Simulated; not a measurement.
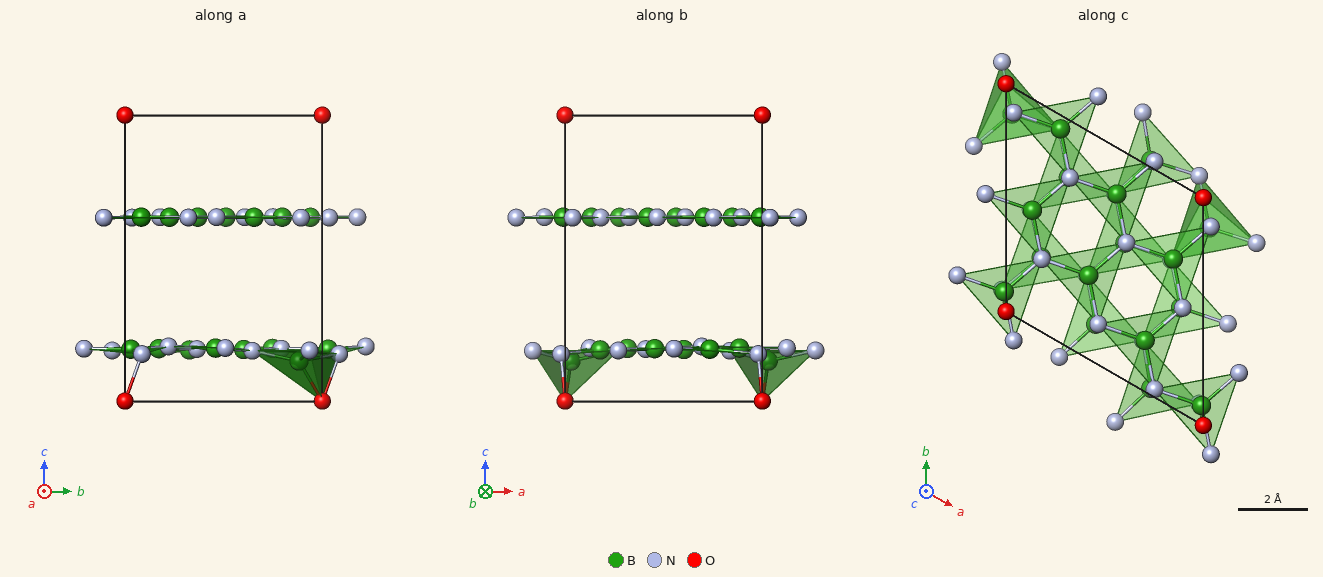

Polyhedral drawing of the structure, looking along the a axis, along the b axis and along the c axis. The simulation cell is outlined; an atom on or near a face, edge or corner is repeated at each equivalent position. Some atoms of the next cells are drawn as well.

Sticks mark B–N up to 1.80 Å, B–O up to 1.74 Å, N–O up to 1.59 Å (cut-off distances).

The composition is B14N14O.

Question: How many neighbours does O have, and of what kind?

Answer: One B and one N in a bent arrangement (about 1.5 Å to B, 1.5 Å to N).

Question: Describe the bonded network.

Answer: The contacts within bonding distance build BN and B7N7O layers parallel to (001).

Provenance: a structure listed in the Materials Project, repeated into a supercell with a point defect put in. Later steps of the study changed the cell or its atoms. An electronic-structure calculation with the program was run on it.

A run of the PBE path search behind this (29 atoms in its input) took 72 s of wall time on 4 threads of AMD EPYC 9R45 (Zen 5), with a peak memory of 1.8 GiB. The host was shared with other jobs. The program was a development build.
